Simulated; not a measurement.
System: ZrO₂, space group P4_2/nmc (No. 137).

Structure:
```yaml
crystal:
  lattice:
    - [3.62107, 0.00000, 0.00000]
    - [0.00000, 3.62107, 0.00000]
    - [0.00000, 0.00000, 5.28246]
  atoms:
    - { symbol: Zr, position: [0.00000, 0.00000, 0.00000] }
    - { symbol: Zr, position: [0.50000, 0.50000, 0.50000] }
    - { symbol: O, position: [0.00000, 0.50000, 0.19279] }
    - { symbol: O, position: [0.00000, 0.50000, 0.69279] }
    - { symbol: O, position: [0.50000, 0.00000, 0.30721] }
    - { symbol: O, position: [0.50000, 0.00000, 0.80721] }
```

Displacement pattern for amplitude 1 (x, y, z for each atom, in the order of the cell):
```csv
atom,x,y,z
Zr1,0.00,0.00,0.00
Zr2,0.00,0.00,0.00
O3,0.00,0.00,-1.00
O4,0.00,0.00,-1.00
O5,0.00,0.00,1.00
O6,0.00,0.00,1.00
```

How it was computed, with an electronic-structure code: a normal mode of the cell frozen into a crystal at growing amplitude, by plane-wave density functional theory with PAW datasets, free energies less that of the undisturbed cell; scalar-relativistic. Level: PBE, no spin polarisation.

wave cutoff 420 eV; k mesh 6×6×4; occupations Gaussian; smearing width 0.05 eV; k shift (0, 0, 0) (mesh steps); start relaxed.

Predict the energy change against mode amplitude. The mode amplitude takes the values −0.120, −0.090, −0.060, −0.030, 0.000, 0.030, 0.060, 0.090, 0.105, 0.120 Å.

The energy rises on both sides of the starting structure, which is therefore the lowest of these points. The energy change is 115.0 meV/cell at mode amplitude −0.120 Å and 182.9 meV/cell at 0.120 Å; the lowest computed point is at mode amplitude 0.000 Å (0.0 meV/cell), and no other minimum shows. The harmonic force constant k (E = k x²/2 near the start) is 21.2 eV/Å². The phonon wavenumber is 300 cm⁻¹.

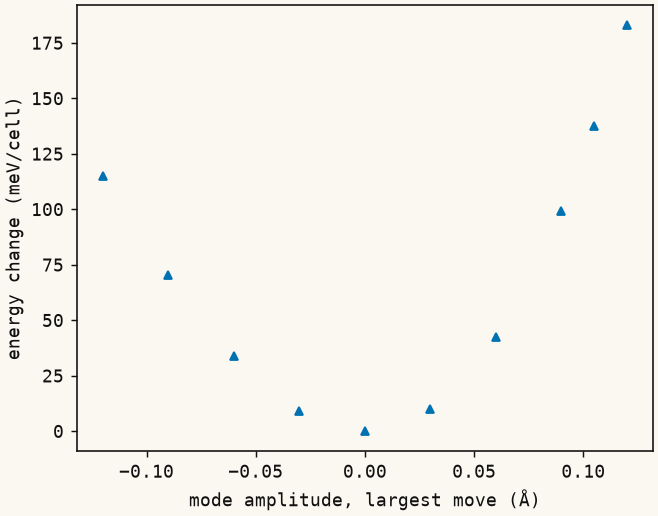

Timing: 10 of the runs behind this (PBE single point; inputs of 6 atoms) took 1.1 to 1.5 s of wall time each (median 1.1 s), on 2 threads of Intel Xeon Platinum 8488C (Sapphire Rapids). Launch command: `dft run input.yaml --threads 2 --pin off --max-ram 5120MiB --backend cpu --events-out ev --progress --plain --runs-dir out`. The hosts were shared, so the times are rough. The program was a development build.
